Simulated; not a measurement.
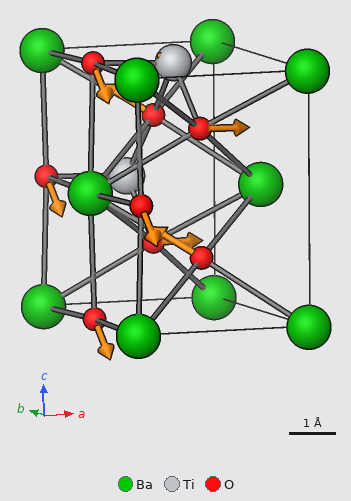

Phonons of solid BaTiO₃, space group Amm2 (No. 38), at the zone centre of a doubled cell. The levels lie at 36i, 97, 98, 98, 151, 155, 160, 175, 210, 229, 235, 263, 270, 273, 280, 283, 315, 328, 351, 410, 429, 449, 452, 459, 493, 499, 711 cm⁻¹. One mode is drawn. Displacements are drawn as orange arrows; their common scale and sign are arbitrary. Style: ball-and-stick. Shown: the cell of the calculation, slightly off an axis.

Level of theory: DFT PBE+U, scalar-relativistic, plane waves, PAW. Settings: plane-wave cutoff 420 eV; k-point mesh 6 × 4 × 4; occupations gaussian; smearing width 0.05 eV; U Ti 4.0 eV; no spin polarisation.

Frequencies are those without the non-analytic (LO–TO) term.

Which of these frequencies is the drawn mode's?

Answer. The level at 270 cm⁻¹. This is a non-degenerate mode, level 13 of 27, counted from below (1 lower level is imaginary, so the structure is unstable) (the three translations aside). The Ba atoms stay at rest; the kinetic energy is shared as O 99 %, Ti 1 %. It repeats in both halves of the doubled cell: it is a zone-centre mode of the crystal.

Cost: a run of the PBE+U phonon calculation behind this took 6.4 min of wall time on 2 threads of Arm Neoverse V2, with a peak memory of 0.83 GiB. The command was `dft run input.yaml --threads 2 --pin off --max-ram 5120MiB --backend cpu --events-out ev --progress --plain --runs-dir out`. The host was shared, so the time is rough. The program was a development build.
